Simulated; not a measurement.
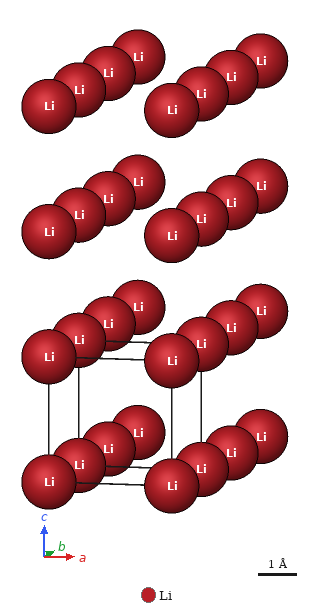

The starting point is a symmetric starting cell of Li (made from another compound by putting Li in place of K). Style: spheres-only. Shown: the cell of the calculation, repeated 1 × 3 × 3 with one cell outlined, slightly off an axis.

These are results of DFT PBEsol, scalar-relativistic, plane waves, PAW, not measurements. (plane-wave cutoff 420 eV; k-point mesh 12 × 12 × 12; occupations gaussian; smearing width 0.1 eV; no spin polarisation)

The variant: All lengths are scaled by +1.2 % (volume +3.5 %), the atoms keeping their fractional coordinates. No relaxation follows. The starting cell wasn't computed here and needn't be at equilibrium, so the pressure needn't be due to the change alone.

What does the calculation give for the changed structure?

Among the bonded contacts that change: Li–Li 3.355 → 3.394 Å. The space group stays Pm-3m (No. 221). The pressure is −2.7 GPa (not all of it need come from the change, since the unchanged cell can be under pressure at this level too). All forces vanish by symmetry.

The PBEsol single point behind this took 2.5 s of wall time on one thread (processor not recorded). The command was `dft run input.yaml --threads 1 --pin off --max-ram 1331MiB --backend cpu --events-out ev --progress --plain --runs-dir out`. The program was a development build.
